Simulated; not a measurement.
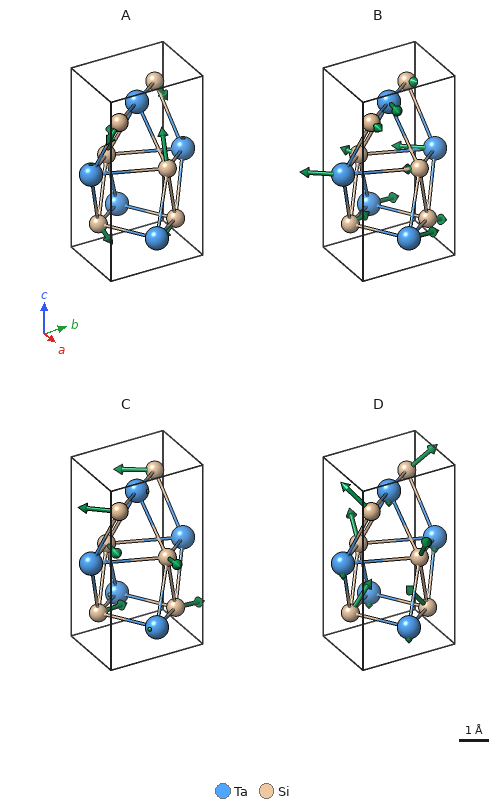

Modes of crystalline TaSi₂, space group P6₂22 (No. 180), at the zone centre (one member of each degenerate set). Displacements are drawn as green arrows; their common scale and sign are arbitrary. The picture is a ball-and-stick view of the cell of the calculation, seen slightly off an axis.

Theory: DFT PBE, scalar-relativistic, plane waves, PAW.

Question: Which are infrared-active and which Raman-active?

Answer: A is E₂, Raman-active by symmetry (400 cm⁻¹). B is E₁, infrared- and Raman-active by symmetry (145 cm⁻¹). C is B₁, silent by symmetry (neither infrared- nor Raman-active) (291 cm⁻¹). D is A₂, infrared-active by symmetry (225 cm⁻¹). In a metal the free carriers screen the infrared response.

The PBE phonon run behind this needed 11 min on 2 threads of Intel Xeon at 2.5 GHz (Skylake/Cascade Lake), with a peak memory of 1.8 GiB. The host was shared, and the program was a development build.
